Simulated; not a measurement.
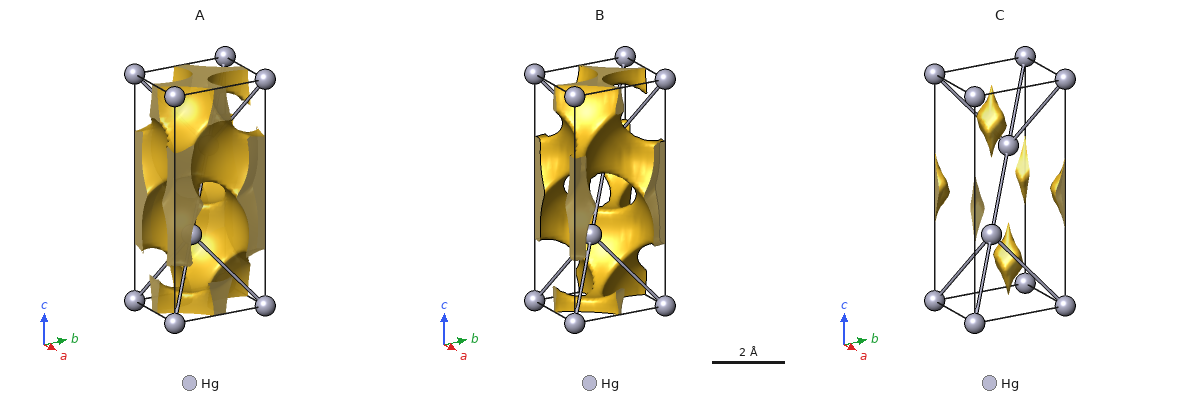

Three surfaces of the space that a probe's centre can reach in Hg (R-3m), computed for probe radii of 0.10, 0.25, 0.55 Å, in shuffled order. Pale faces close the region where the drawn box cuts it.

Hard-sphere model; touching radii (half the shortest distance): Hg 1.53 Å.

Origin of the cell: the end point of a relaxation with DFT, r2SCAN, plane waves (500 eV) with PAW, scalar-relativistic.

```
Hg
1.0
     3.75572    0.00000    0.00000
    -1.87786    3.25255    0.00000
     0.00000    0.00000    6.46418
Hg
3
Direct
  0.00000 0.00000 0.00000
  0.66667 0.33333 0.33333
  0.33333 0.66667 0.66667
```

Which panel belongs to which radius, and what does each show?

A: 0.10 Å, a three-dimensional network, 32 % of the volume. B: 0.25 Å, a three-dimensional network, 18 % of the volume. C: 0.55 Å, isolated pockets that do not connect across cells, 1.9 % of the volume. The larger the probe, the smaller the space left to it.

Timing: the r2SCAN relaxation behind this took 80 s on one thread (processor not recorded). The program was a development build.
